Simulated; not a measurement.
System: zincblende AgI, space group F-43m (No. 216), 2 atoms in the primitive cell, relaxed with r2SCAN; cubic a = 6.577 Å. Run without spin-orbit coupling: PBE, built-in PAW set, 6×6×6 k mesh, 420 eV cutoff, Fermi-Dirac smearing of 0.02 eV. Run with it: PBE, built-in PAW set, 6×6×6 k mesh, 420 eV cutoff, fixed occupations. Neither carries moments.

Without spin-orbit coupling the direct gaps are 1.34 eV at Γ and 3.45 eV at L.

### What does spin-orbit coupling change near the gap?

The threefold valence top at Γ (six states with spin) splits into a fourfold level on top and a twofold one 0.64 eV below it, the split-off level. The vertical gap goes from 1.34 to 1.12 eV at Γ and from 3.45 to 3.27 eV at L. A third of the splitting is 0.21 eV, which accounts for the change at Γ: the fourfold level rises by about that much. The smallest gap over all k points computed narrows from 1.34 eV (valence top at Γ, conduction bottom at Γ) to 1.12 eV.

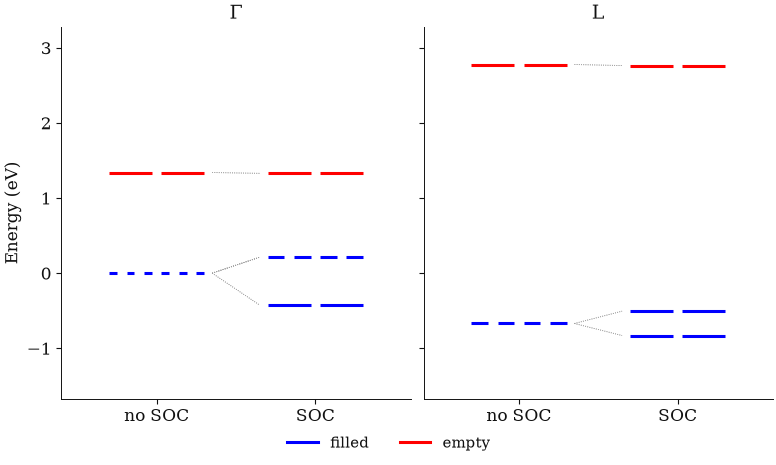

Levels at Γ and L, each bar one state with spin counted. Zero is the valence top without spin-orbit coupling, and the two sets are aligned on the mean of the six top valence states at Γ.

LDA, GGA and most meta-GGA functionals understate gaps.

Run times: of two timed runs behind this (inputs of 2 atoms), the shorter needed 2.3 s of wall time and the longer 17 s, on 2 threads of AMD EPYC 7R13 (Zen 3), plus one NVIDIA H100 GPU for one of the runs. For example: PBE band structure, 2.3 s on 2 threads. The hosts were shared with other jobs. The program was a development build.
